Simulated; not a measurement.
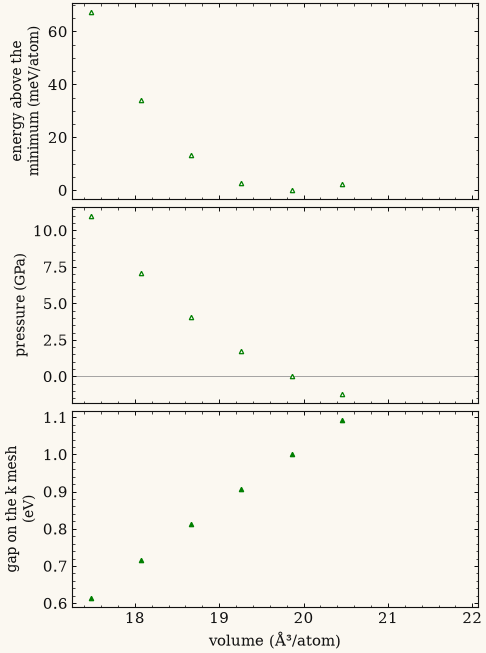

The figure shows the energy above the minimum, pressure and gap on the k mesh against volume for WSe₂, space group P6_3/mmc (No. 194).

Cell as given: a = 3.279 Å, b = 3.279 Å, c = 12.798 Å, α = 90.00°, β = 90.00°, γ = 120.00°; 6 atoms.

Calculation: third-order Birch-Murnaghan fit to density functional energies at scaled volumes of the given relaxed cell, shape and atoms relaxed at each volume (as far as symmetry leaves them free); energies count from the fitted minimum; plane waves with PAW datasets, Γ-centred k mesh. Level: PBE with D3(BJ), no spin polarisation.

- wave cutoff: 420 eV
- k mesh: 9×9×2
- occupations: Gaussian
- smearing width: 0.02 eV

The points at volume 21.051 Å³/atom and 21.845 Å³/atom are left out of the plot. What values does the calculation give there?

```json
{"volume (Å³/atom)": "21.051", "energy above the minimum (meV/atom)": "8.6", "pressure (GPa)": "-1.97", "gap on the k mesh (eV)": "1.193"}
{"volume (Å³/atom)": "21.845", "energy above the minimum (meV/atom)": "19.8", "pressure (GPa)": "-2.47", "gap on the k mesh (eV)": "1.319"}
```

Caveats: a crossing between the sampled k points may be missed; odd k mesh can miss points on the zone edge; pressure derivative unusual.

Wall times with 6 atoms in the input, where recorded: PBE+D3(BJ) cell relaxation, 15 s; PBE+D3(BJ) fixed-volume relaxation (7 runs), 39 to 56 s each. They ran on one thread of Arm Neoverse V2. Each time covers all that its run computed. The hosts were shared, and the program was a development build.
